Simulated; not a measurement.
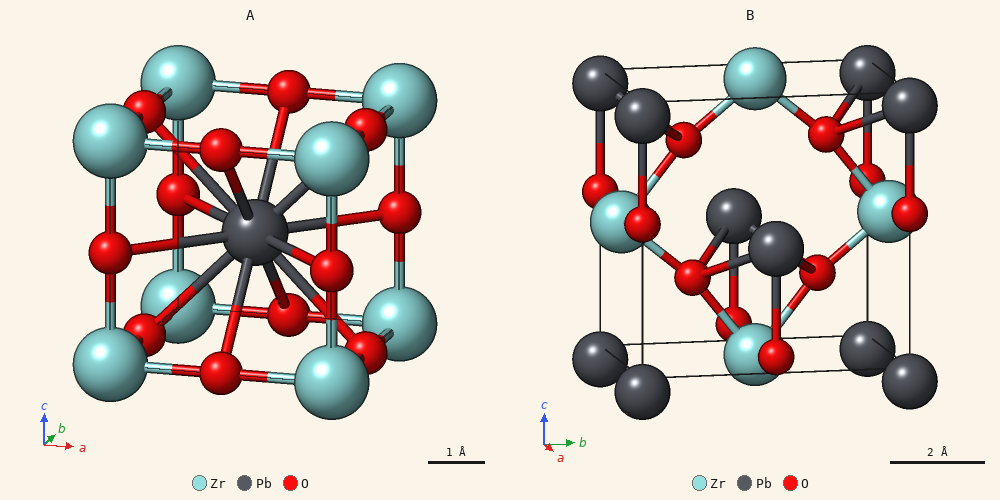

Two structures of ZrPbO3, each relaxed (cell and atoms) at zero pressure; conventional cells in solid outline, small ones repeated, each panel with its own scale. Alike in all runs: unnamed code; functional PBEsol; potentials built-in PAW; cutoff 420 eV; occupations fermi-dirac, width 0.05 eV; no spin polarisation; no spin-orbit coupling. The k meshes have like spacings.

Give the type and space group of each panel.

A: cubic perovskite, Pm-3m; B: 10 atoms a cell on a base-centred orthorhombic lattice, Amm2.

Rank them by energy, lowest first.

B, then A (+45 meV/atom), static energies at zero smearing.

Collect the results in a table.

| panel | space group | E − E(lowest) (meV/atom) | volume (Å³/atom) | gap (eV) |
| --- | --- | --- | --- | --- |
| B | Amm2 | 0 | 14.5 | 2.89 |
| A | Pm-3m | 45 | 14.2 | 2.34 |

The starts are database entries or structure types tried for this composition, and the most stable form need not be among them. Approximate functionals can misorder forms that lie within a few tens of meV/atom, as they do the rutile and anatase forms of TiO₂. Gaps are the least found on the k-mesh, which misses some points of high symmetry; where the band edges lie there, the true gap is smaller, at times by an eV.

Caveat: the plane-wave basis is chosen anew once the cell has moved, so the energies of steps on either side of that aren't comparable; spin-orbit coupling is left out, which shifts the gaps of compounds of heavy elements; semilocal functionals give gaps below the measured ones.

Of two timed runs behind this (PBEsol cell relaxation; inputs of 5 atoms), the shorter took 14 s of wall time and the longer 1.7 min, on one thread of Intel Xeon at 2.3 GHz. Launch command: `dft run input.yaml --threads 1 --pin off --max-ram 3584MiB --backend cpu --events-out ev --progress --plain --runs-dir out`. The hosts were shared, and the program was a development build.
